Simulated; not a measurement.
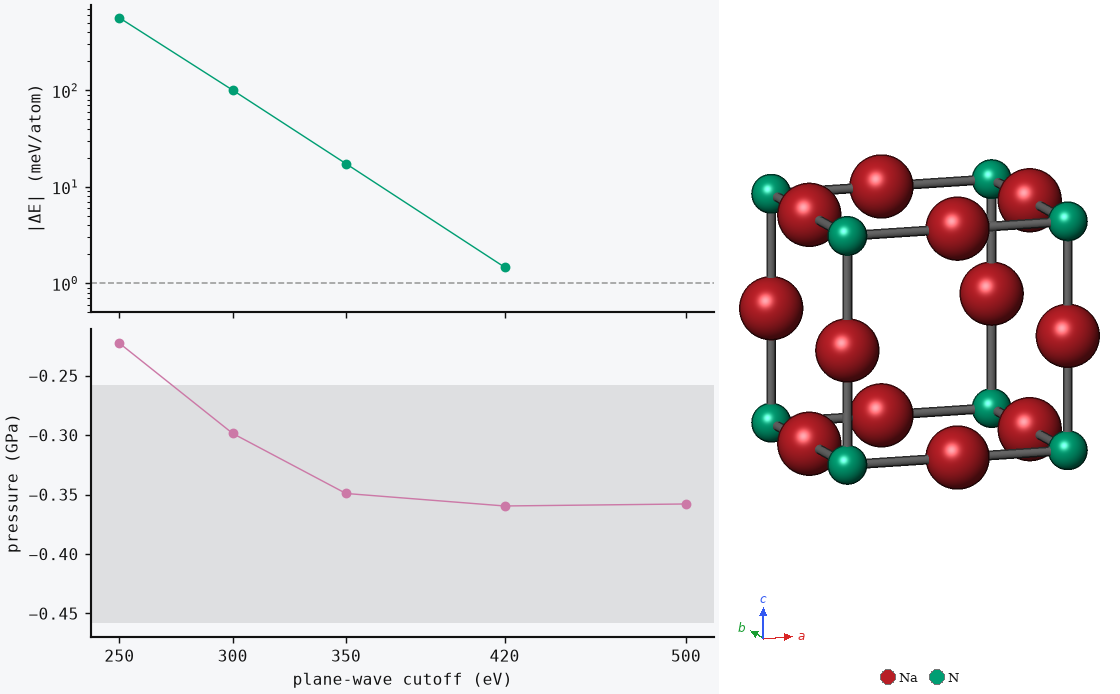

Beside the plot: the structure in its conventional cell.

Convergence test: the plane-wave cutoff (density cutoff scaled with it) is varied and all else is held.
The run: Na3N (Pm-3m, 4 atoms in the cell), by the program, DFT PBEsol, scalar-relativistic, plane waves, PAW; 10×10×10 k-mesh, Gaussian smearing of 0.1 eV.
ΔE is the free energy less its value at the largest setting, 500 eV.
Dashed lines or grey bands mark the tolerance: 1 meV/atom and 0.1 GPa.
The pressure holds the program's Pulay correction for the finite basis; without it, low cutoffs would be much further off.

From which setting is the free energy converged to 1 meV/atom?

The free energy at the last setting but one, 420 eV, is still more than 1 meV/atom from the largest setting's value, so the scan doesn't show it converged. It is off by 570 meV/atom at 250 eV, 17 meV/atom at 350 eV and 1.5 meV/atom at 420 eV (always above it). The smaller bases give higher energies, which fall towards the limit as the basis grows.

How does the pressure behave (tolerance 0.1 GPa)?

The pressure is within 0.1 GPa of the largest setting's value from 300 eV on. It is −0.22 GPa at 250 eV and −0.36 GPa at 500 eV.

Cost: 5 timed runs behind this (PBEsol single point; inputs of 4 atoms) took 0.86 to 1.7 s of wall time each (median 1.1 s), on 2 threads (processor not recorded). The program was a development build.
